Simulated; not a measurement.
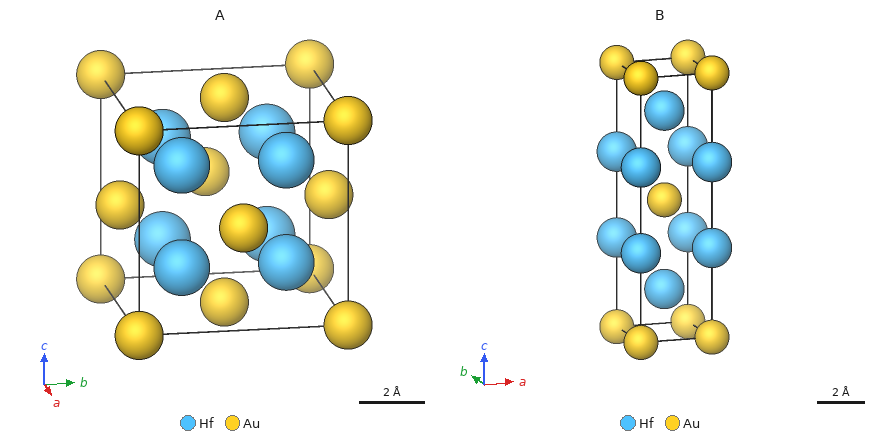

Two structures of Hf₂Au, each relaxed to rest (conventional cells in solid outline, small ones repeated, not to one scale). Method: DFT PBE, scalar-relativistic, plane waves, PAW, without spin polarisation.

> Which two forms are compared?

A: antifluorite, Fm-3m. B: 6 atoms a cell on a body-centred tetragonal lattice, I4/mmm.

> Which polymorph is favoured?

B is lower, by 474 meV/atom at this level of theory (energies at zero smearing). Volumes: A 23.5, B 20.7 Å³/atom.

One or both may be structure types tried for this composition rather than known phases.

Of two timed runs behind this (PBE cell relaxation), the shorter took 2.8 min of wall time and the longer 15 min, on one thread of Arm Neoverse N1 or Arm Neoverse V2. Shared hosts; development build.
